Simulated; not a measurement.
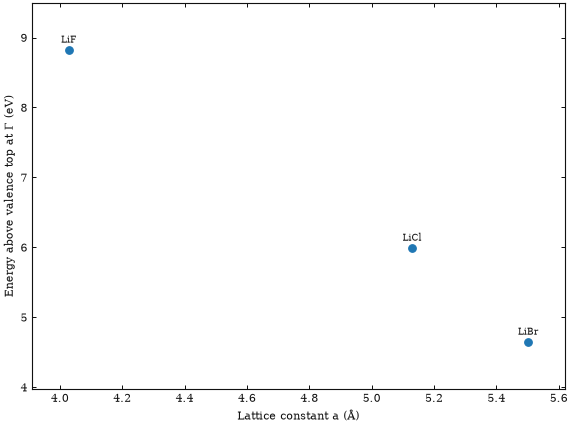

Lowest conduction level at Γ, counted from the valence-band top at Γ, for three rocksalt crystals against the lattice constant, each in its database cell. All by LAPW with LDA, without spin-orbit coupling, no moments; potentials: all-electron LAPW.

How does the value at Γ change from F to Br?

LiF 8.82, LiCl 5.99 and LiBr 4.64 eV: it falls at each step to the heavier element.

```csv
compound,a (Å),k mesh,Γ (eV)
LiF,4.028,10×10×10,8.82
LiCl,5.130,9×9×9,5.99
LiBr,5.501,8×8×8,4.64
```

LDA, GGA and most meta-GGA functionals understate gaps. LiBr: spin-orbit coupling is left out, which matters for Br.

Run times: 3 timed runs behind this (inputs of 2 atoms) took 1.3 to 8 s of wall time each, on one thread of various AMD EPYC and Arm Neoverse processors. The hosts were shared, and the program was a development build.
